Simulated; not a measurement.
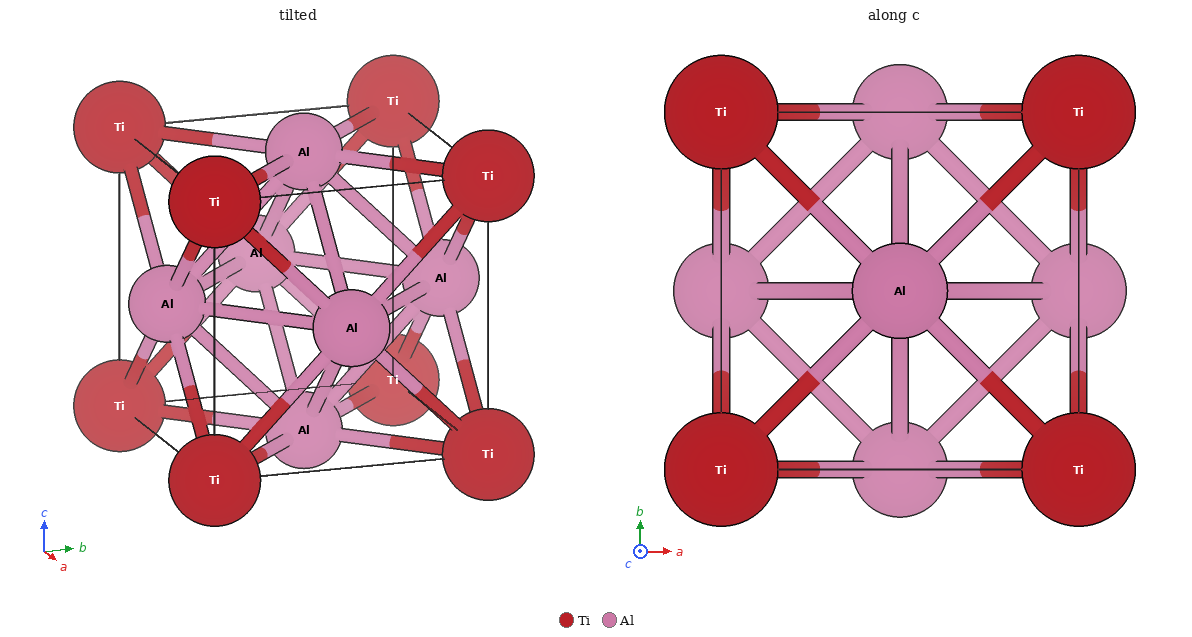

A ball-and-stick picture of a crystal structure, seen slightly off an axis and along the c axis. The outline marks the conventional unit cell. Cell: a = 3.96 Å, b = 3.96 Å, c = 3.96 Å, α = 90.00°, β = 90.00°, γ = 90.00°.

Its origin is a structure listed in the Materials Project. Earlier steps of the study may have refined or changed the cell and positions. It was run through an electronic-structure code as a DFT input.

Question: What is this?

Answer: The formula is TiAl$_{3}$. The structure has Pm-3m (No. 221) symmetry and a primitive cubic lattice. Type of structure: Cu₃Au (L1₂) type. The cell has 4 atoms, namely 1 Ti, 3 Al. Ti bonds to twelve Al in a cuboctahedral arrangement at about 2.8 Å. The neighbours of Al are eight Al and four Ti in a cuboctahedral arrangement (about 2.8 Å to Al, 2.8 Å to Ti). The bonds build a three-dimensional framework.

Run with DFT r2SCAN, scalar-relativistic, plane waves, PAW and these settings: plane waves up to 500 eV, a 10×10×10 mesh of k-points, Gaussian smearing of 0.1 eV, no spin polarisation.

Question: Does it come out as a metal, or with a gap?

Answer: A metal: bands cross the Fermi level.

Question: State the Bader charges by element.

Answer: Ti +0.87 e; Al -0.29 e.

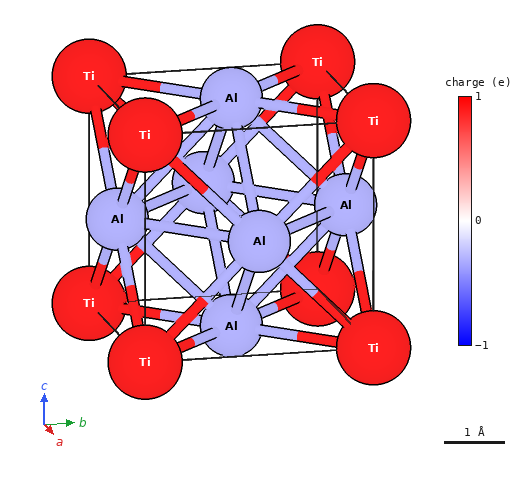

The atoms coloured by those charges. The run's cell of 4 atoms is drawn.

Question: Has the structure come to rest?

Answer: Yes. All forces vanish to within 0.01 eV/Å. The pressure is 0.0 GPa, close to zero.

Cost: the r2SCAN single point behind this (4 atoms in its input) took 23 s (wall time) on one thread of Intel Xeon 6975P-C (Granite Rapids), with a peak memory of 0.54 GiB. Launch command: `dft run input.yaml --threads 1 --pin off --max-ram 2560MiB --backend cpu --events-out ev --progress --plain --runs-dir out`. The host was shared with other jobs. The program was a development build.
